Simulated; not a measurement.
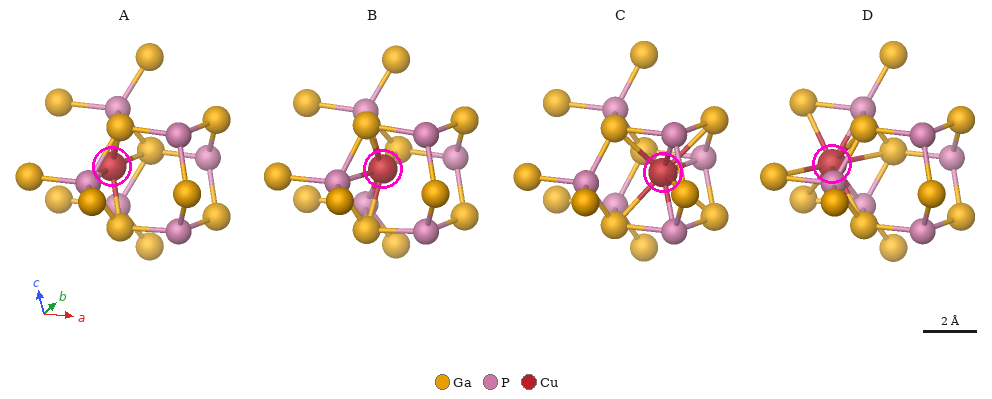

4 geometries from a converged minimum-energy path of a defect cell of composition Ga6CuP6 (13 atoms in the cell), shuffled. Style: ball-and-stick. Shown: the atoms within 4.6 Å of the middle of the path, slightly off an axis. The moving atom is ringed, with any periodic copies. Bonds to atoms that aren't drawn are left out.

The calculation used DFT PBE, scalar-relativistic, plane waves, PAW. Run with plane-wave cutoff 420 eV; k-point mesh 2 × 3 × 3; Gaussian smearing 0.02 eV; spin collinear; 3 movable images; climbing image.

Question: One of them is the converged climbing image. Which?

Answer: B. In order along the path, whose images run from 0 to 4: C (image 0, 0.000 eV), B (image 2, +0.278 eV), A (image 3, +0.172 eV), D (image 4, 0.000 eV). The Cu atom travels furthest, 3.20 Å from end to end, along −a, on a straight line. At the highest image its nearest neighbour (P) is 2.41 Å away, against 2.40 Å at the start, and the surrounding atoms stand up to 0.19 Å off the mean of their end positions.

Limits of the set-up: the k-point mesh is coarse for a cell with partly filled bands; the periodic images lie only 6.4 Å apart, so the values are limited by the cell's size.

Timing: the PBE path search behind this (13 atoms in its input) took 20 min on 4 threads of Arm Neoverse V2, with a peak memory of 1.5 GiB. Command: `dft run input.yaml --threads 4 --pin off --max-ram 10240MiB --backend cpu --events-out ev --progress --plain --runs-dir out`. The host was shared, so the time is rough. The program was a development build.
